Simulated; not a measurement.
System: TiAl₃, space group I4/mmm (No. 139).

Structure:
```
CELL_PARAMETERS angstrom
-1.91111 1.91111 4.28067
1.91111 -1.91111 4.28067
1.91111 1.91111 -4.28067
ATOMIC_POSITIONS crystal
Ti 0.00000 0.00000 0.00000
Al 0.25000 0.75000 0.50000
Al 0.75000 0.25000 0.50000
Al 0.50000 0.50000 0.00000
```

How it was computed, with an electronic-structure code: plane-wave DFT, no spin polarisation; energies at scaled volumes of the given cell, shape and fractions fixed, counted from the fit's minimum, third-order Birch-Murnaghan fit. Level: PBE.

k mesh 10×10×10; occupations Fermi–Dirac; smearing width 0.05 eV; potentials built-in PAW; wave cutoff 420 eV; density cutoff 1680 eV.

What does the calculation give for the energy and pressure against volume? The volume takes the values 14.70, 15.01, 15.32, 15.63, 15.95, 16.26, 16.57 Å³/atom.

A third-order Birch–Murnaghan fit gives V0 = 15.94 Å³/atom, B0 = 106 GPa and B′ = 4.0. The energy is 36.46 meV/atom at volume 14.70 Å³/atom and 7.86 meV/atom at 16.57 Å³/atom; the lowest computed point is at volume 15.95 Å³/atom (0.00 meV/atom), in a single well. The pressure falls from 10.09 GPa at volume 14.70 Å³/atom to −3.82 GPa at 16.57 Å³/atom, and changes sign near 15.94 Å³/atom.

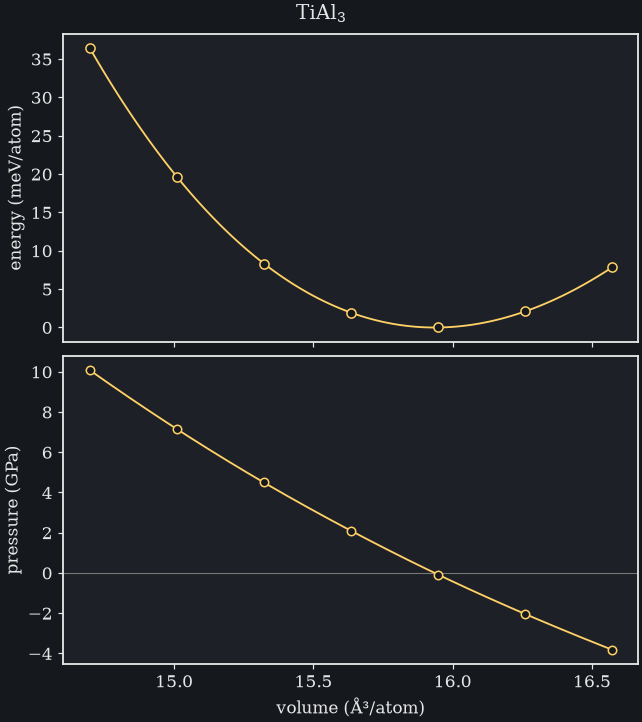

Note: the atomic fractions, and in a volume scan the shape, are frozen while scaling, which makes layered, chain and framework solids too stiff.

The PBE equation of state behind this (4 atoms in its input) took 22 s of wall time on 2 threads of Arm Neoverse V2. The host was shared, so the time is rough. The program was a development build.
